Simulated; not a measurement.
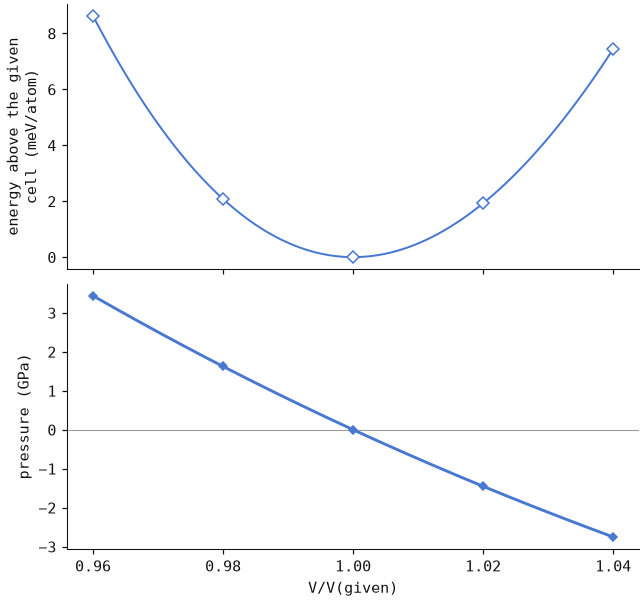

Plotted: energy above the given cell and pressure against V/V(given) for GaP, space group F-43m (No. 216).

Cell as given: a = 3.893 Å, b = 3.893 Å, c = 3.893 Å, α = 60.00°, β = 60.00°, γ = 60.00°; 2 atoms.

Calculation: plane-wave density functional theory, PAW datasets, Gaussian smearing 0.05 eV: equation of state, the given cell scaled in volume with shape and atoms relaxed at each volume (as far as symmetry leaves them free); third-order Birch-Murnaghan fit. Level: PBE, no spin polarisation.

PAW set soft_2; wave cutoff 420 eV; k mesh 10×10×10; symmetry use detected.

V(given) is 20.87 Å³/atom.

> Give the fitted equation-of-state parameters.

A third-order Birch–Murnaghan fit gives V0 = 20.87 Å³/atom, B0 = 76.7 GPa and B′ = 4.5.

> How does the pressure vary with V/V(given)?

It falls from 3.437 GPa at V/V(given) 0.96 to −2.753 GPa at 1.04, and changes sign near 1.00.

Time and hardware: 5 of the runs behind this (PBE single point; inputs of 2 atoms) took 0.57 to 6.5 s of wall time each (median 0.58 s), on 4 threads of Intel Xeon Platinum 8488C (Sapphire Rapids). The hosts were shared, and the program was a development build.
